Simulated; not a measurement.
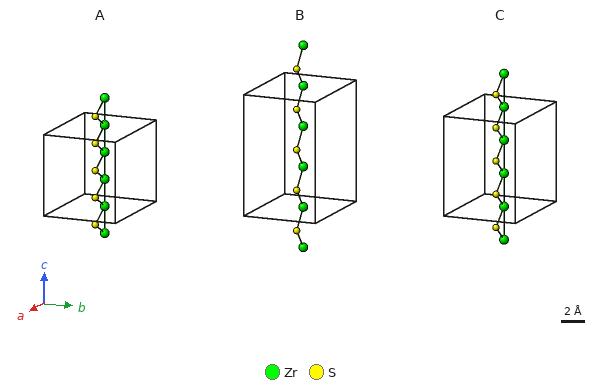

3 geometries from one relaxation of a wire of composition ZrS, in shuffled order. The picture is a ball-and-stick view of the 3 repeat of the cell, with the vacuum cut short, seen slightly off an axis.

Case: strip chain of atoms.

The calculation used DFT r2SCAN, scalar-relativistic, plane waves, PAW. (plane-wave cutoff 500 eV; k-point mesh 1 × 1 × 26; occupations gaussian; smearing width 0.05 eV; collinear spin; cell relaxed at fixed a, b, alpha, beta, gamma; force threshold 0.01 eV/Å; at most 45 steps)

**Order the frames from highest to lowest energy.**

A, C, B. They are steps 0, 5, 17, at +1.342 eV per cell of the calculation, +0.390 eV per cell of the calculation relative to the last. Over 15 accepted moves (17 points after the start) the energy falls by 1.342 eV per cell of the calculation. Largest force component: 0.48 eV/Å at the start, 0.00039 eV/Å at the end. The SCF was repeated twice at an unchanged geometry on a basis and grid sized afresh for the cell, which shifted the energy by 46.3 meV per cell of the calculation at most. The largest moves relative to the layer's centre, 0.32 Å, are those of Zr and S atoms. Largest moves by element: Zr 0.32 Å, S 0.32 Å. Along the periodic axis the drawn cell goes c 7.477 → 11.157 Å (+49.2 %). Some distances before and after: Zr–Zr 2.492 → 3.719 Å, S–S 2.492 → 3.719 Å, S–Zr 2.456 → 2.371 Å. Near contacts open: Zr–Zr (2.49 → 3.72 Å). Among the angles between lasting bonds that change: Zr–S–Zr 61.0° → 103.3°, S–Zr–S 61.0° → 103.3°. The program noted that the starting moments weren't kept. The run took 18 min on 2 threads of Arm Neoverse V1 (shared host), peak memory 1.4 GiB.
